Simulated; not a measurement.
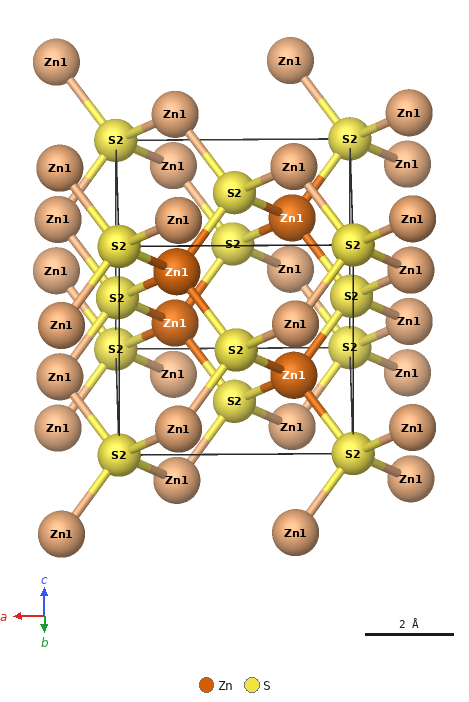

Figure 1. The input geometry of the first run (ball-and-stick view of the cell 4 times as large as that of the calculation, set on its symmetry axes, seen at an oblique angle; neighbours outside the cell are drawn fainter; atoms are numbered from 1 in the order of the input). An atom can appear more than once, as a periodic image. Near neighbours in the periodic cell (some may lie outside the picture): Zn has 4 S at 2.31 Å; S has 4 Zn at 2.31 Å.

## ZnS: a changed input and its effect

System: ZnS (F-43m, 2 atoms in the cell).
Method of the first run: DFT r2SCAN, scalar-relativistic, plane waves, PAW, no spin polarisation.

The structure derives from an entry of the Crystallography Open Database. Text and figures count atoms from 1; the logs count them from 0 in places.

## Input, the first run
```yaml
crystal:
  lattice:
    - [0.0, 2.6673120715, 2.6673120715]
    - [2.6673120715, 0.0, 2.6673120715]
    - [2.6673120715, 2.6673120715, 0.0]
  atoms:
    - { symbol: Zn, position: [0.25, 0.25, 0.25] }
    - { symbol: S, position: [0.0, 0.0, 0.0] }
basis:
  ecutwfc: 500
kpoints:
  mp_grid: { grid: [8, 8, 8] }
hamiltonian:
  xc: r2scan
scf:
  occupations: { method: gaussian, width: 0.02 }
output:
  forces: true
  stress: true
  eigenvalues: true
```

Command:
```bash
dft run input.yaml --threads 1 --pin off --max-ram 2560MiB --backend cpu --events-out ev --progress --plain --runs-dir out
```

Hardware: 1 thread of Intel Xeon @ 2.50GHz (Skylake/Cascade Lake), 189 GiB of memory available, shared host.

## Output, shortened to warnings, some set-up lines, iterations and results (the first run)
```
Basis set: ecut = 500 eV, 941 PW (Γ), exchange–correlation on 120×120×120 points (64 copies of the dense FFT grid, shifted against one another)
Symmetry: 24 space group operations
k-points: 29 of 512 (time reversal used)
Initial density: superposition of atomic densities (neutral atoms: chi_scale 0, normalization atom), corrected by the library's trained network
[...]
SCF iter   1: F=—  HF=-4233.441811 eV  |F-HF|=—  |Δ(HF+E_count)|=         —  Δρ=1.58e-2  dr2=4.73e-2  dr2_τ=7.44e-3  ethr=1.77e-3  ⟨swp⟩=6.3  Hψ=2449  notcnv=0
SCF iter   2: F=—  HF=-4233.446238 eV  |F-HF|=—  |Δ(HF+E_count)|=   4.43e-3  Δρ=4.91e-3  dr2=8.78e-3  dr2_τ=3.62e-4  ethr=2.63e-4  ⟨swp⟩=2.5  Hψ=981  notcnv=0
SCF iter   3: F=—  HF=-4233.440785 eV  |F-HF|=—  |Δ(HF+E_count)|=   5.45e-3  Δρ=2.93e-3  dr2=1.33e-3  dr2_τ=8.41e-6  ethr=4.88e-5  ⟨swp⟩=2.2  Hψ=737  notcnv=0
SCF iter   4: F=—  HF=-4233.441131 eV  |F-HF|=—  |Δ(HF+E_count)|=   3.46e-4  Δρ=2.98e-4  dr2=5.26e-5  dr2_τ=2.85e-6  ethr=7.40e-6  ⟨swp⟩=2.9  Hψ=966  notcnv=0
SCF iter   5: F=—  HF=-4233.441115 eV  |F-HF|=—  |Δ(HF+E_count)|=   1.56e-5  Δρ=1.34e-4  dr2=6.41e-6  dr2_τ=8.49e-8  ethr=2.92e-7  ⟨swp⟩=2.0  Hψ=450  notcnv=0
SCF iter   6: F=-4233.441114 eV  HF=-4233.441114 eV  |F-HF|=2.64e-9  |Δ(HF+E_count)|=   7.59e-7  Δρ=8.55e-6  dr2=2.25e-8  dr2_τ=2.36e-9  ethr=5.56e-10  ⟨swp⟩=4.0  Hψ=1829  …
SCF 1 converged in 6 iterations: F = -4233.441114 eV  dr2 = 2.25e-8
SCF converged after 6 iterations
Free energy (F): -4233.441114 eV
Harris-Foulkes:  -4233.441114 eV  (|F-HF|=2.64e-9)
Internal energy: -4233.441114 eV  (E = F + TS)
E sigma→0 (E₀):  -4233.441114 eV
Fermi energy:    7.449787 eV
--- Per-component energies (eV) ---
  E_band       = 4.263023
  E_kinetic    = 238.409503
  E_local      = -2021.164394  (includes V_loc(G=0)·N_el)
  E_nonlocal   = 646.312152
  E_hartree    = 848.759821
  E_xc         = -216.296827
  E_vxc        = -148.939115  (∫ρ·V_xc dr)
  E_paw        = -2459.489666  (= ΣΔE_a)
  E_vpaw       = -415.240246  (= ΣTr[D̂ρ^β])
  E_aug_tail   = -0.000044  (compensation charges beyond the density's cutoff)
  E_vtau       = 7.365443  (kinetic-family band-sum trace: ∫τ·v_τ [+ j·A + Jᵃ·Aᵃ] dr)
  E_ewald      = -1269.679273
  E_core_change = -0.292385  (= ΣΔE_core)
  E_smearing   = -0.000000  (= −TS)
  E_closure    = -0.000000  (closes the sum)
  Σ components = -4233.441114   (vs F -4233.441114, Δ=0.00e0)
--- Forces (eV/Å), atoms counted from 1 ---
  atom   1  Zn    -0.00000000    -0.00000000    -0.00000000
  atom   2  S      0.00000000    -0.00000000     0.00000000
  max |Σ_I F_I| component: 4.97e-17 eV/Å
--- Stress (GPa, compression-positive) ---
        2.561550      -0.000000      -0.000000
        0.000000       2.561550       0.000000
       -0.000000       0.000000       2.561550
  P = ⅓ Tr σ = 2.5616 GPa (25.616 kbar)
```

For the second run the input was changed thus:
```diff
-    - [0.0, 2.6673120715, 2.6673120715]
-    - [2.6673120715, 0.0, 2.6673120715]
-    - [2.6673120715, 2.6673120715, 0.0]
+    - [0.0, 2.6111413551, 2.6111413551]
+    - [2.6111413551, 0.0, 2.6111413551]
+    - [2.6111413551, 2.6111413551, 0.0]
```

What does this change do to the results?

With the same functional and potentials, the second run lies 41.4 meV per atom higher. The gap on the mesh goes from 2.84 to 3.15 eV. The pressure goes from 2.56 to 9.11 GPa. The volume per atom goes from 18.98 to 17.80 Å³. The cell is scaled evenly with the atoms at fixed fractional positions, so −ΔP/Δ ln V estimates the bulk modulus midway between the two volumes: about 100 GPa. The number of SCF iterations is the same. The plane waves at Γ go from 941 to 893.

## Output, shortened to warnings, some set-up lines, iterations and results (the second run)
```
Basis set: ecut = 500 eV, 893 PW (Γ), exchange–correlation on 108×108×108 points (64 copies of the dense FFT grid, shifted against one another)
Symmetry: 24 space group operations
k-points: 29 of 512 (time reversal used)
Initial density: superposition of atomic densities (neutral atoms: chi_scale 0, normalization atom), corrected by the library's trained network
[...]
SCF iter   1: F=—  HF=-4233.355034 eV  |F-HF|=—  |Δ(HF+E_count)|=         —  Δρ=1.61e-2  dr2=4.71e-2  dr2_τ=9.60e-3  ethr=1.77e-3  ⟨swp⟩=6.3  Hψ=2429  notcnv=0
SCF iter   2: F=—  HF=-4233.363598 eV  |F-HF|=—  |Δ(HF+E_count)|=   8.56e-3  Δρ=5.41e-3  dr2=9.38e-3  dr2_τ=3.68e-4  ethr=2.62e-4  ⟨swp⟩=2.3  Hψ=972  notcnv=0
SCF iter   3: F=—  HF=-4233.357844 eV  |F-HF|=—  |Δ(HF+E_count)|=   5.75e-3  Δρ=2.98e-3  dr2=1.28e-3  dr2_τ=8.47e-6  ethr=5.21e-5  ⟨swp⟩=2.2  Hψ=736  notcnv=0
SCF iter   4: F=—  HF=-4233.358254 eV  |F-HF|=—  |Δ(HF+E_count)|=   4.09e-4  Δρ=4.00e-4  dr2=8.23e-5  dr2_τ=4.39e-6  ethr=7.13e-6  ⟨swp⟩=3.0  Hψ=977  notcnv=0
SCF iter   5: F=—  HF=-4233.358227 eV  |F-HF|=—  |Δ(HF+E_count)|=   2.71e-5  Δρ=1.74e-4  dr2=1.03e-5  dr2_τ=1.43e-7  ethr=4.57e-7  ⟨swp⟩=2.1  Hψ=462  notcnv=0
SCF iter   6: F=-4233.358225 eV  HF=-4233.358225 eV  |F-HF|=1.12e-8  |Δ(HF+E_count)|=   1.30e-6  Δρ=1.16e-5  dr2=5.04e-8  dr2_τ=3.37e-9  ethr=5.56e-10  ⟨swp⟩=4.7  Hψ=2106  …
SCF 1 converged in 6 iterations: F = -4233.358225 eV  dr2 = 5.04e-8
SCF converged after 6 iterations
Free energy (F): -4233.358225 eV
Harris-Foulkes:  -4233.358225 eV  (|F-HF|=1.12e-8)
Internal energy: -4233.358225 eV  (E = F + TS)
E sigma→0 (E₀):  -4233.358225 eV
Fermi energy:    8.508049 eV
--- Per-component energies (eV) ---
  E_band       = 15.890346
  E_kinetic    = 240.323875
  E_local      = -1978.753763  (includes V_loc(G=0)·N_el)
  E_nonlocal   = 645.719810
  E_hartree    = 832.623079
  E_xc         = -217.387889
  E_vxc        = -150.465659  (∫ρ·V_xc dr)
  E_paw        = -2458.598363  (= ΣΔE_a)
  E_vpaw       = -413.615215  (= ΣTr[D̂ρ^β])
  E_aug_tail   = -0.000050  (compensation charges beyond the density's cutoff)
  E_vtau       = 7.434255  (kinetic-family band-sum trace: ∫τ·v_τ [+ j·A + Jᵃ·Aᵃ] dr)
  E_ewald      = -1296.992537
  E_core_change = -0.292385  (= ΣΔE_core)
  E_smearing   = -0.000000  (= −TS)
  E_closure    = -0.000000  (closes the sum)
  Σ components = -4233.358225   (vs F -4233.358225, Δ=0.00e0)
--- Forces (eV/Å), atoms counted from 1 ---
  atom   1  Zn    -0.00000000     0.00000000     0.00000000
  atom   2  S      0.00000000    -0.00000000     0.00000000
  max |Σ_I F_I| component: 1.16e-17 eV/Å
--- Stress (GPa, compression-positive) ---
        9.107741      -0.000000      -0.000000
        0.000000       9.107741       0.000000
       -0.000000       0.000000       9.107741
  P = ⅓ Tr σ = 9.1077 GPa (91.077 kbar)
```

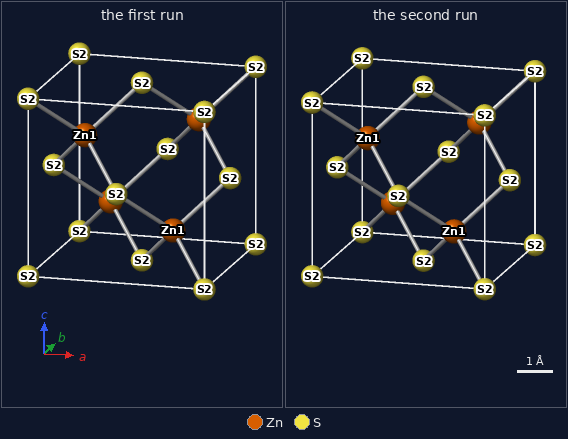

Figure 2. The two input geometries at one scale (ball-and-stick view of the cell 4 times as large as that of the calculation, set on its symmetry axes, seen slightly off an axis). No atom moves by more than 0.005 Å relative to the cell. Cell: a = b = c 5.335 → 5.222 Å (−2.1 %). Volume −6.2 %. Among the contacts that change: Zn1–S2 2.310 → 2.261 Å.

## The two runs side by side

| quantity | the first run | the second run |
| --- | --- | --- |
| outcome | converged | converged |
| free energy per atom (eV) | −2116.7206 | −2116.6791 |
| gap on the mesh (eV) | 2.84 | 3.15 |
| pressure (GPa) | 2.56 | 9.11 |
| volume per atom (Å³) | 18.98 | 17.80 |
| largest force (eV/Å) | 0.000 | 0.000 |
| SCF iterations | 6 | 6 |
| irreducible k-points | 29 | 29 |
| plane waves at Γ | 941 | 893 |
| wall time (shared host) | 7.1 s | 7.7 s |

For the second run: The cell is under a pressure of 9.1 GPa at this level, so it is not at its volume of zero pressure.
